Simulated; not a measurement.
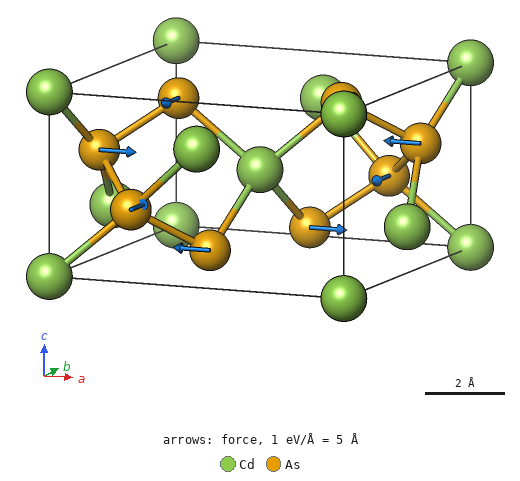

Starting geometry of solid CdAs$_{2}$ (built on the database structure type) with the computed forces as blue arrows. A ball-and-stick model of the conventional cell (2 times the calculation's cell), seen slightly off an axis. Lengths and directions refer to the drawn axes.

Theory: DFT, LDA, plane waves, PAW.

The input:
```yaml
crystal:
  lattice:
    - [-4.0702124121, 4.0702124121, 2.3797301886]
    - [4.0702124121, -4.0702124121, 2.3797301886]
    - [4.0702124121, 4.0702124121, -2.3797301886]
  atoms:
    - { symbol: Cd, position: [0.75, 0.25, 0.5] }
    - { symbol: Cd, position: [0.0, 0.0, 0.0] }
    - { symbol: As, position: [0.375, 0.562980732, 0.687980732] }
    - { symbol: As, position: [0.312980732, 0.125, 0.687980732] }
    - { symbol: As, position: [0.875, 0.687019268, 0.312019268] }
    - { symbol: As, position: [0.437019268, 0.625, 0.312019268] }
kpoints:
  mp_grid: { grid: [6, 6, 6] }
hamiltonian:
  xc: lda
scf:
  occupations: { method: fermi_dirac, width: 0.02 }
relax:
  f_tol: 0.005
  cell: {}
```

Command:
```bash
dft run input.yaml --threads 2 --pin off --max-ram 29491MiB --backend cpu --events-out ev --progress --plain --runs-dir out
```

What follows when this structure is relaxed?

Answer. It isn't relaxed: the largest force vector, on As atoms, is 0.21 eV/Å. Measured relative to the changing cell, the final displacements run against the starting forces (cosine between the two patterns −1.00). Over 4 accepted moves (6 points after the start) the energy falls by 37.1 meV per atom. The largest force component goes from 0.21 to under 0.0001 eV/Å. Pressure: −4.48 GPa at the start and 0.00 GPa at the end. The SCF was repeated twice at an unchanged geometry on a basis and grid sized afresh for the cell, which shifted the energy by 0.4 meV per atom at most. The largest moves relative to the cell, 0.038 Å, are those of As3, As4, As5 and As6. As4 goes along +b. Cd stays in place. Cell: a = b 8.140 → 7.852 Å (−3.5 %), c 4.759 → 4.613 Å (−3.1 %). Volume −9.8 %. Near-neighbour distances that change, for instance: Cd1–As3 2.754 → 2.655 Å, As3–As4 2.470 → 2.433 Å. The space group stays I4_122 (No. 98). Cost: 44 s on 2 threads of AMD EPYC 7R13 Processor (Zen 3) (shared host), peak memory 0.68 GiB.
